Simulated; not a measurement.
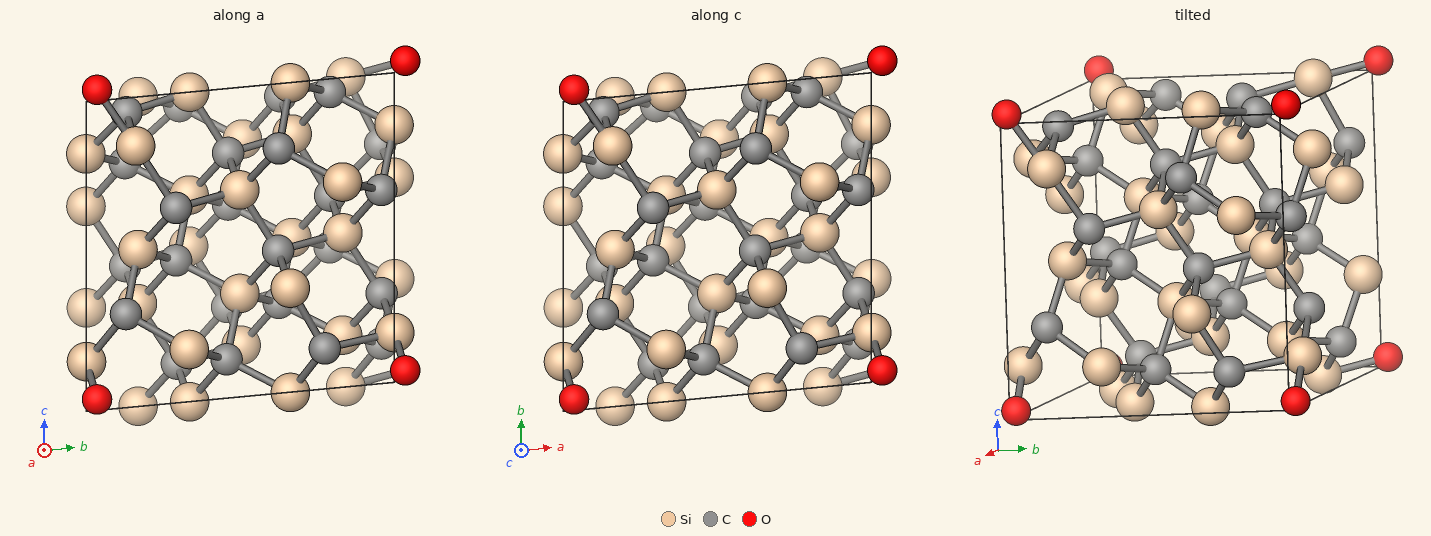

Ball-and-stick representation of a periodic structure, projected along the a axis, along the c axis and slightly off an axis. The parallelepiped is the simulation cell. Some neighbours outside the box are added. Cell: a = 7.999 Å, b = 7.999 Å, c = 7.999 Å, α = 84.05°, β = 84.05°, γ = 84.05°.

The structure is one of Si$_{24}$C$_{24}$O. Space group R3 (No. 146), lattice rhombohedral (trigonal R). It has 49 atoms to the cell (24 Si, 24 C, 1 O). Around each C lie four Si in a distorted tetrahedral arrangement at about 1.8 to 2.0 Å. The coordination shell of O holds three Si in a trigonal pyramidal arrangement at about 1.8 Å. Numbers of contacts at bonding distance: Si 4 to 5 (mean 4.1). The bonds build a three-dimensional framework.

It goes back to a structure listed in the Materials Project, repeated into a supercell with a point defect put in. The atoms were relaxed in a fixed cell with DFT PBE, scalar-relativistic, plane waves, PAW.

Time and hardware: the PBE relaxation behind this (49 atoms in its input) needed 44 s of wall time on 4 threads of Arm Neoverse V2, with a peak memory of 1.8 GiB. The host was shared with other jobs. The program was a development build.
